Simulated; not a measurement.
**Geometry relaxation of WSi5 (part 2 of 4)**

WSi5 (interface cell, 48 atoms in the cell); DFT LDA, scalar-relativistic, plane waves, PAW, no spin polarisation; cutoff 420 eV, 5×5×2 k-mesh, Gaussian smearing of 0.1 eV. The structure derives from a Materials Project entry. It belongs to a series of runs on one base structure; here: film shifted by (0, 0) in the plane.

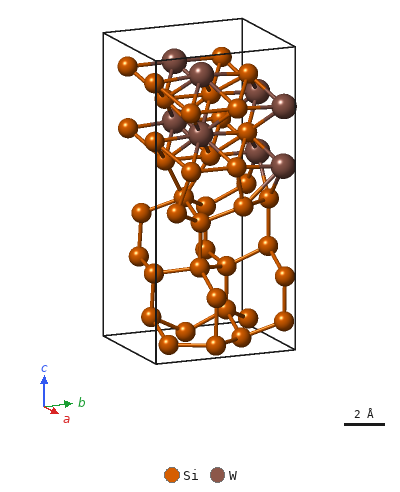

Fig. 1: The geometry at step 24 of the log (ball-and-stick view of the cell of the calculation, seen slightly off an axis).

## Output, continued
```
relax step  23: F+E_penalty+E_count = -105385.19017792 eV  Δ(F+E_penalty+E_count) = -1.591e-4 eV  max|allowed force component| = 5.459e-3 eV/Å  Δτ_max = 0.0037 Å  P = -0.786 GPa  Ω = 792.089 Å³  energy of the carried Pulay correction = +1.395e-2 eV  fix = [a, b, alpha, beta, gamma]  reactions: a -2.817, b +0.458 GPa; alpha -0.003, beta +2.554, gamma +0.001 GPa/rad  (6 SCF iters, dr2 threshold 5.81e-8 eV, accepted)
Initial wavefunctions: pseudopotential atomic-orbital guess (no wavefunctions were taken with the density)
iter 1 solved again at ethr=8.19e-7 eV; its pass at ethr=3.10e-3 eV (dr2=2.23e-3 eV) is discarded
SCF iter   1: F=—  HF=-105385.181880 eV  |F-HF|=—  |Δ(HF+E_count)|=         —  Δρ=6.23e-5  dr2=3.22e-6  ethr=8.19e-7  ⟨swp⟩=3.3  Hψ=35187  notcnv=0
eigensolver tolerance schedule: the retry pair's looser diagonalisation over-reported the residual by 691.42 of it (diagonalisation noise at 0.22 of the residual, at the tolerance the schedule requests for it); recorded, not acted on — ethr = c·dr2/N_el stays at c = 1.0e-1
SCF iter   2: F=—  HF=-105385.182264 eV  |F-HF|=—  |Δ(HF+E_count)|=   3.85e-4  Δρ=3.25e-5  dr2=8.57e-7  ethr=1.18e-9  ⟨swp⟩=3.2  Hψ=9314  notcnv=0
iter 3 did not close the SCF: its close was put off for the readings that it lacked (scf_convergence_deferred on its scf_iter line)
SCF iter   3: F=-105385.182266 eV  HF=-105385.182266 eV  |F-HF|=1.91e-9  |Δ(HF+E_count)|=   1.45e-6  Δρ=8.85e-7  dr2=3.63e-9  ethr=3.15e-10  ⟨swp⟩=2.3  Hψ=6133  notcnv=0
iter 4 did not close the SCF: its close was put off for the readings that it lacked (scf_convergence_deferred on its scf_iter line)
SCF iter   4: F=-105385.182266 eV  HF=-105385.182266 eV  |F-HF|=7.42e-10  |Δ(HF+E_count)|=  7.28e-11  Δρ=2.17e-7  dr2=9.04e-10  ethr=1.33e-12  ⟨swp⟩=2.3  Hψ=7929  notcnv=0
iter 5 did not close the SCF: its close was put off for the readings that it lacked (scf_convergence_deferred on its scf_iter line)
SCF iter   5: F=-105385.182266 eV  HF=-105385.182266 eV  |F-HF|=3.35e-10  |Δ(HF+E_count)|=  7.28e-11  Δρ=5.13e-8  dr2=3.41e-10  ethr=1.00e-12  ⟨swp⟩=1.0  Hψ=4784  notcnv=0
iter 6 did not close the SCF: its close was put off for the readings that it lacked (scf_convergence_deferred on its scf_iter line)
SCF iter   6: F=-105385.182266 eV  HF=-105385.182266 eV  |F-HF|=1.60e-10  |Δ(HF+E_count)|=    0.00e0  Δρ=2.53e-8  dr2=1.01e-10  ethr=1.00e-12  ⟨swp⟩=1.0  Hψ=4784  notcnv=0
SCF iter   7: F=-105385.182266 eV  HF=-105385.182266 eV  |F-HF|=0.00e0  |Δ(HF+E_count)|=  2.91e-11  Δρ=1.49e-8  dr2=4.02e-12  ethr=1.00e-12  ⟨swp⟩=9.3  Hψ=22029  notcnv=0
SCF 24 converged in 7 iterations: F = -105385.182266 eV  dr2 = 4.02e-12
relax step  24: F+E_penalty+E_count = -105385.18226582 eV  Δ(F+E_penalty+E_count) = +7.912e-3 eV  max|allowed force component| = 5.460e-3 eV/Å  Δτ_max = 0.0000 Å  P = -0.804 GPa  Ω = 792.089 Å³  fix = [a, b, alpha, beta, gamma]  reactions: a -2.828, b +0.446 GPa; alpha -0.003, beta +2.554, gamma +0.001 GPa/rad  stress off target by 3.00e-2 GPa on what of the cell is left free  SCF on the basis re-selected at this cell (its energy is not comparable with the rows above)  (7 SCF iters)
```

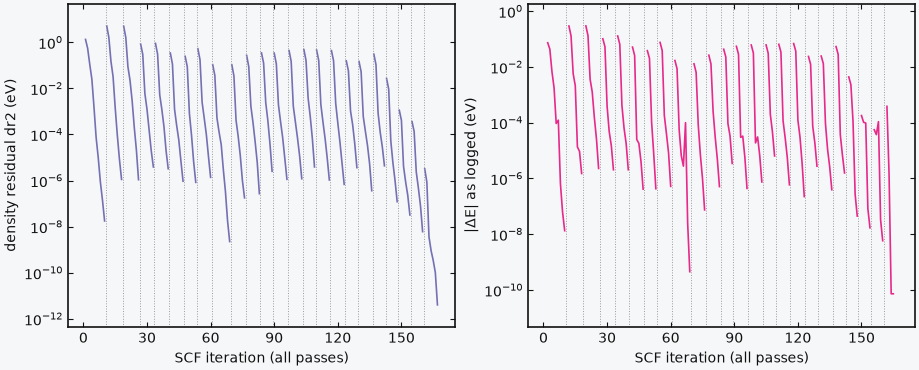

Fig. 2: Convergence of the self-consistent field: density residual dr2 and size of the energy change against the SCF iteration. The dotted lines part the SCF passes of the relaxation: geometry steps, rejected trials and re-solves on a re-selected basis. The 24 passes take 6 to 10 iterations each, 167 in all.

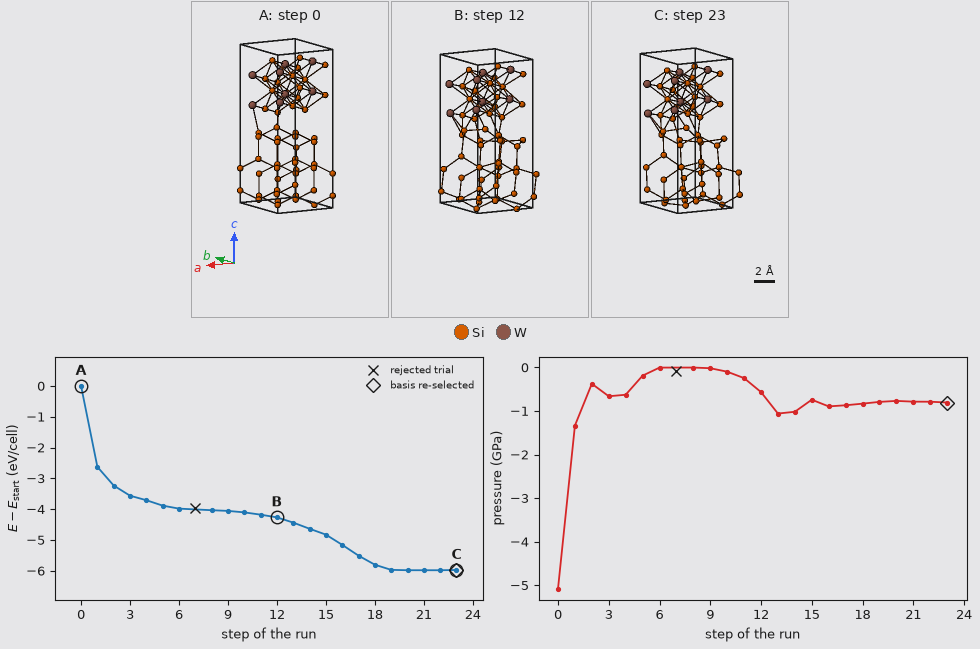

Fig. 3: Frames of the relaxation (ball-and-stick view of the cell of the calculation, seen at an oblique angle) above the curves, on which the letters mark them (the first geometry is step 0 here and step 1 in the log).

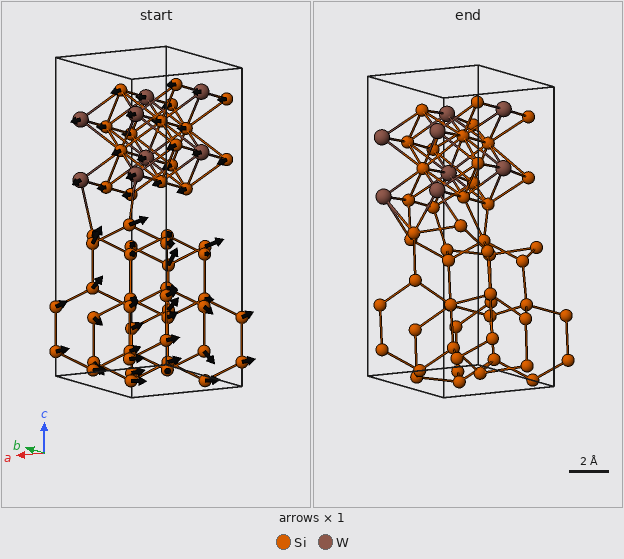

Fig. 4: Before (left) and after (right) the relaxation, at one scale (ball-and-stick view of the cell of the calculation, seen at an oblique angle). The black arrows give the displacements (without the part carried along by the change of the cell), at true length. Over 22 geometry steps the energy falls by 5.982 eV per cell of the calculation. Largest force component: 1.5 eV/Å at the start, 0.0055 eV/Å at the end. The pressure goes from −5.08 to −0.80 GPa. The line search rejected the trial step at point 7 (counted from 0) and went back. The atom that moves furthest relative to the cell is Si23 (1.08 Å). By element the largest moves are Si 1.08 Å, W 0.59 Å. Cell: a stays at 6.616 Å, b stays at 7.639 Å, c 16.652 → 15.672 Å (−5.9 %). Volume −5.9 %. Among the contacts that change: Si19–W30 4.195 → 2.544 Å, Si23–W29 4.338 → 2.775 Å, Si5–W48 4.082 → 2.744 Å, Si3–Si46 2.789 → 3.836 Å. New near contacts form: Si19–W29 (3.74 → 2.74 Å), Si19–W30 (4.20 → 2.54 Å), Si21–Si26 (3.33 → 2.51 Å), Si22–Si27 (3.02 → 2.32 Å). Near contacts open: Si4–W47 (3.00 → 3.98 Å). Among the angles that change: Si19–Si23–W30 108.9° → 57.4°, Si4–Si5–W47 65.9° → 106.7°, Si5–Si4–Si46 148.1° → 110.7°. A last SCF at the same geometry on a re-selected plane-wave basis shifts the energy by +7.9 meV per cell of the calculation. (Atoms are counted from 1 in the order of the input.)

```
basis re-selected at this cell: Δ(F+E_penalty+E_count) = +7.912e-3 eV, ΔP = -0.018 GPa vs the last step (what re-selecting the basis moved, of the pressure what is left beyond the Pulay correction that the steps carried, after the strain that the cell walked since its last selection, with what the two solves' SCF thresholds leave and, on support functions, any second-order correction that the steps lacked; it is no measure of the basis error at this ecutwfc). The dense FFT grid was sized anew with the basis: this SCF ran on 45×54×108 points, the steps before it on 45×54×120, so part of this shift can come from that change (see relax.cell in the input reference). This SCF's stress stands 3.00e-2 GPa from its target on what of the cell is left free (relax.cell.stress_tol is 1.50e-1 GPa) and its largest allowed force component is 5.46e-3 eV/Å (relax.f_tol is 2.00e-2 eV/Å): within both
SCF converged after 7 iterations
Free energy (F): -105385.182266 eV
Harris-Foulkes:  -105385.182266 eV  (|F-HF|=0.00e0)
Internal energy: -105385.149354 eV  (E = F + TS)
E sigma→0 (E₀):  -105385.165810 eV
Entropy (-TS):   -0.032912 eV (-0.686 meV/atom)
Fermi energy:    10.410561 eV
--- Per-component energies (eV) ---
  E_band       = -1194.312466
  E_kinetic    = 5314.961004
  E_local      = -29316.622274  (includes V_loc(G=0)·N_el)
  E_nonlocal   = 1126.211935
  E_hartree    = 13346.180269
  E_xc         = -4353.099369
  E_vxc        = -3849.390758  (∫ρ·V_xc dr)
  E_paw        = -85925.350164  (= ΣΔE_a)
  E_vpaw       = -1161.832811  (= ΣTr[D̂ρ^β])
  E_aug_tail   = -0.000304  (compensation charges beyond the density's cutoff)
  E_ewald      = -5583.068904
  E_core_change = 5.638452  (= ΣΔE_core)
  E_smearing   = -0.032912  (= −TS)
  E_closure    = 0.000000  (closes the sum)
  Σ components = -105385.182266   (vs F -105385.182266, Δ=0.00e0)
--- Forces (eV/Å), atoms counted from 1 ---
  atom   1  Si     0.00166529     0.00113753     0.00285301
  atom   2  Si    -0.00081519    -0.00043218     0.00030107
  atom   3  Si    -0.00019809     0.00149779    -0.00082938
  atom   4  Si     0.00005844     0.00042112    -0.00231465
  atom   5  Si    -0.00160851    -0.00318429     0.00051140
  atom   6  Si    -0.00182207    -0.00308396     0.00135964
  atom   7  Si    -0.00108887     0.00020024     0.00081184
  atom   8  Si     0.00067071    -0.00146319    -0.00299614
  atom   9  Si     0.00286808    -0.00067414     0.00323637
  atom  10  Si    -0.00104434     0.00010039     0.00158123
  atom  11  Si     0.00044279     0.00195873     0.00230488
  atom  12  Si    -0.00055402     0.00113319     0.00026625
  atom  13  Si     0.00013045    -0.00070440    -0.00021474
  atom  14  Si    -0.00138997    -0.00021117    -0.00305188
  atom  15  Si     0.00105960    -0.00261036     0.00080051
  atom  16  Si    -0.00092925     0.00042946     0.00001058
  atom  17  Si    -0.00110193    -0.00005489     0.00070407
  atom  18  Si     0.00177551     0.00013127    -0.00237779
  atom  19  Si    -0.00197690     0.00039828    -0.00073912
  atom  20  Si    -0.00138090    -0.00253494    -0.00180656
  atom  21  Si    -0.00076346     0.00029701    -0.00050242
  atom  22  Si    -0.00319326     0.00056212    -0.00199303
  atom  23  Si     0.00095365     0.00172738     0.00055004
  atom  24  Si     0.00275868    -0.00078479     0.00229609
  atom  25  Si    -0.00013277     0.00109835     0.00147942
  atom  26  Si     0.00042189    -0.00399137     0.00407068
  atom  27  Si    -0.00226744    -0.00116610     0.00049717
  atom  28  Si     0.00263028     0.00238130     0.00185454
  atom  29  W      0.00124781    -0.00199882    -0.00149698
  atom  30  W     -0.00095221     0.00021193    -0.00031478
  atom  31  Si     0.00001220     0.00243764     0.00035302
  atom  32  Si     0.00059140     0.00025399     0.00121163
  atom  33  Si    -0.00020670     0.00454129    -0.00189319
  atom  34  Si     0.00066396     0.00215623     0.00029442
  atom  35  W      0.00019680    -0.00225878    -0.00035433
  atom  36  W      0.00269736    -0.00350105    -0.00318365
  atom  37  Si     0.00068478    -0.00163901     0.00229225
  atom  38  Si    -0.00149521    -0.00022838    -0.00009703
  atom  39  Si     0.00030576    -0.00276709    -0.00071120
  atom  40  Si     0.00020662    -0.00431565    -0.00262069
  atom  41  W      0.00137806     0.00059725    -0.00199529
  atom  42  W      0.00041491    -0.00123491    -0.00092687
  atom  43  Si     0.00147817     0.00310632     0.00256041
  atom  44  Si    -0.00242709     0.00274203     0.00148051
  atom  45  Si     0.00113835    -0.00081432     0.00010985
  atom  46  Si    -0.00066999     0.00262719     0.00169941
  atom  47  W     -0.00181299     0.00545758    -0.00203093
  atom  48  W      0.00145198     0.00194923    -0.00301386
  max |Σ_I F_I| component: 9.89e-5 eV/Å
--- Stress (GPa, compression-positive) ---
       -2.828028      -0.001087      -2.554419
       -0.001087       0.445611       0.003397
       -2.554419       0.003397      -0.029963
  P = ⅓ Tr σ = -0.8041 GPa (-8.041 kbar)
--- Band table (eV; the first three rows and the last of 26) ---
  k-point 0: bands = ["-63.3221", "-63.3220", "-62.9223", "-62.9222", "-62.9117", "-62.9116", "-62.8956", "-62.8953", "-27.7254", "-27.7254", "-27.5926", "-27.5924", "-27.5628", "-27.5628", "-27.4915", "-27.4912", "-27.3421", "-27.3418", "-27.3221", "-27.3213", "-27.2465", "-27.2363", "-27.2169", "-27.2164", "-27.2163", "-27.2136", "-27.2111", "-27.2110", "-27.1940", "-27.1915", "-27.1533", "-27.1529", "-2.8757", "-1.7945", "-1.7034", "-0.5758", "-0.3184", "-0.2411", "-0.0190", "0.1565",
      "0.1847", "0.2362", "0.3734", "0.5931", "0.6221", "0.6627", "0.8050", "0.9449", "1.1753", "1.3209", "1.3777", "1.8527", "1.9080", "1.9142", "1.9400", "2.0604", "2.6826", "2.7560", "3.0095", "3.1456", "3.2442", "3.3910", "3.4184", "3.4741", "3.7280", "3.7570", "3.7784", "3.9095", "4.0827", "4.1378", "4.2914", "4.4069", "4.4682", "4.7380", "4.7434", "5.2990", "5.4929", "5.5675", "5.6539", "5.8503",
      "5.8993", "6.1458", "6.2360", "6.3922", "6.4207", "6.4580", "6.4723", "6.6800", "6.7217", "6.8048", "6.9047", "6.9438", "7.0799", "7.2494", "7.3840", "7.4585", "7.4610", "7.5727", "7.6358", "7.6655", "7.6796", "7.7224", "7.7395", "7.7436", "7.7625", "7.9364", "7.9624", "7.9708", "8.1203", "8.1564", "8.1777", "8.3385", "8.4541", "8.4800", "8.6377", "8.6532", "8.6699", "8.8806", "8.8947", "8.9390",
      "9.0640", "9.2562", "9.3182", "9.3493", "9.4022", "9.5725", "9.6249", "9.6388", "9.7982", "9.8079", "9.8472", "9.8866", "10.0507", "10.1639", "10.1804", "10.4621", "10.5324", "10.7260", "10.9986", "11.1711", "11.3592", "11.4564", "11.5566", "11.5885", "11.6542", "11.7923", "11.8307", "11.9271", "12.0814", "12.2845", "12.3292", "12.3411", "12.3483", "12.4093", "12.6707", "12.7310", "12.7926", "12.8101", "12.8785", "12.9046",
      "12.9191", "13.1774", "13.1864", "13.2030", "13.2388", "13.2741", "13.4110", "13.4680", "13.4727", "13.5179", "13.6834", "13.7205", "13.7517", "13.8376", "13.9026", "13.9101", "13.9774", "14.1764", "14.2514", "14.2592", "14.3953", "14.4034", "14.4248", "14.4962"]
  k-point 1: bands = ["-63.3221", "-63.3220", "-62.9223", "-62.9222", "-62.9117", "-62.9116", "-62.8956", "-62.8953", "-27.7254", "-27.7254", "-27.5926", "-27.5924", "-27.5628", "-27.5628", "-27.4915", "-27.4912", "-27.3421", "-27.3418", "-27.3221", "-27.3213", "-27.2465", "-27.2363", "-27.2169", "-27.2164", "-27.2163", "-27.2136", "-27.2111", "-27.2110", "-27.1940", "-27.1915", "-27.1533", "-27.1529", "-2.8694", "-1.9942", "-1.1480", "-1.1029", "-0.5686", "0.0140", "0.0368", "0.1152",
      "0.3445", "0.3738", "0.3974", "0.6639", "0.6809", "0.6920", "0.7083", "0.9006", "1.1014", "1.3049", "1.3164", "1.7681", "1.8547", "1.8703", "1.9380", "2.1638", "2.6628", "2.7064", "2.9775", "3.0512", "3.1057", "3.3824", "3.4340", "3.5178", "3.7874", "3.8734", "4.0352", "4.1379", "4.2039", "4.2132", "4.2149", "4.3955", "4.4854", "4.6364", "4.8414", "4.8731", "5.4377", "5.5425", "5.6393", "5.8777",
      "5.8957", "5.9726", "6.0783", "6.1864", "6.3345", "6.4600", "6.4863", "6.5697", "6.9657", "7.0034", "7.1612", "7.2158", "7.2326", "7.2984", "7.2988", "7.3058", "7.3540", "7.5037", "7.5704", "7.6251", "7.6664", "7.6987", "7.7520", "7.8011", "7.9059", "7.9450", "7.9554", "7.9910", "8.1827", "8.2483", "8.2882", "8.4126", "8.4756", "8.5097", "8.6034", "8.6449", "8.7961", "8.8292", "8.9070", "8.9448",
      "8.9523", "9.0689", "9.1152", "9.2066", "9.3379", "9.4605", "9.6104", "9.6394", "9.7368", "9.7998", "9.8384", "10.0515", "10.1582", "10.1921", "10.3246", "10.3586", "10.4406", "10.6023", "11.0606", "11.3040", "11.3431", "11.4919", "11.6020", "11.6024", "11.6321", "11.7867", "11.8027", "11.9940", "12.0562", "12.1263", "12.2604", "12.3601", "12.4080", "12.6078", "12.6313", "12.7215", "12.7785", "12.9005", "12.9085", "12.9511",
      "12.9974", "13.0859", "13.1050", "13.1646", "13.2082", "13.2621", "13.2981", "13.4529", "13.5419", "13.5951", "13.6654", "13.7280", "13.8494", "13.8740", "14.0066", "14.0529", "14.1391", "14.1700", "14.2146", "14.2485", "14.2589", "14.3405", "14.4720", "14.5168"]
```

Timing: the LDA cell relaxation behind this (48 atoms in its input) took 24 min of wall time on 8 threads of Intel Xeon 6975P-C (Granite Rapids), with a peak memory of 7.1 GiB. Launch command: `dft run input.yaml --threads 8 --pin off --max-ram 28672MiB --backend cpu --events-out ev --progress --plain --runs-dir out`. The host was shared, and the program was a development build.
